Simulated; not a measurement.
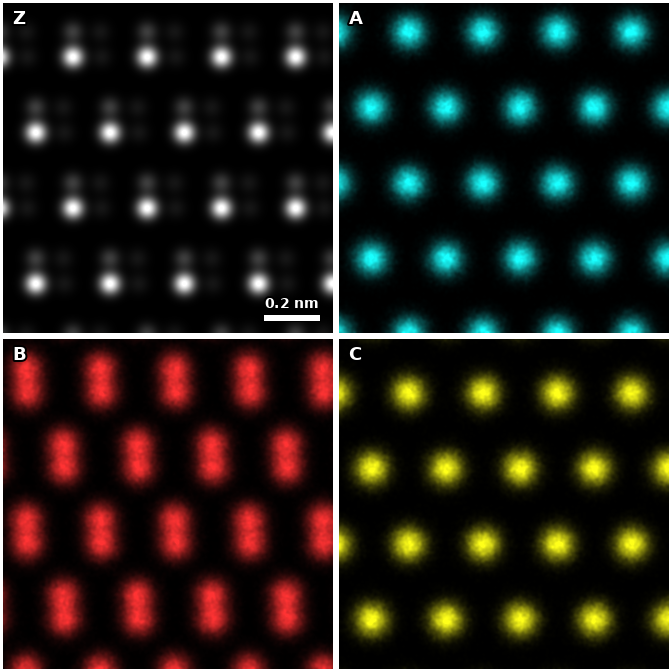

AlGaN2 (P3m1, No. 156) along [101]. Panel Z: Simulation: incoherent imaging, intensity Z^1.7 per atom, probe width 0.61 Å, thin sample. The other panels are simulated element maps (the number of atoms of one element along the beam, blurred by 0.9 Å, with counting noise; each on its own scale, no channelling). Structure: the input geometry of a calculation.

```xyz
4
Lattice="3.1722 0.0000 0.0000 -1.5861 2.7472 0.0000 0.0000 0.0000 5.1427" Properties=species:S:1:pos:R:3 pbc="T T T"
Al    0.0000    0.0000    5.1391
Ga    0.0000    1.8315    2.5573
N     0.0000    1.8315    0.5742
N     0.0000    0.0000    3.2305
```

Which element does each lettered map show?

Answer. A: Al, B: N, C: Ga. The projected cell (2.70 × 3.06 Å, 116°) holds 4 columns: 2 of N, 1 of Al and 1 of Ga. No column is shared by two of the mapped elements.

Time and hardware: a run of the PBE single point behind this (36 atoms in its input) needed 8.2 s on 4 threads of Arm Neoverse V1, with a peak memory of 0.87 GiB. The host was shared, and the program was a development build.
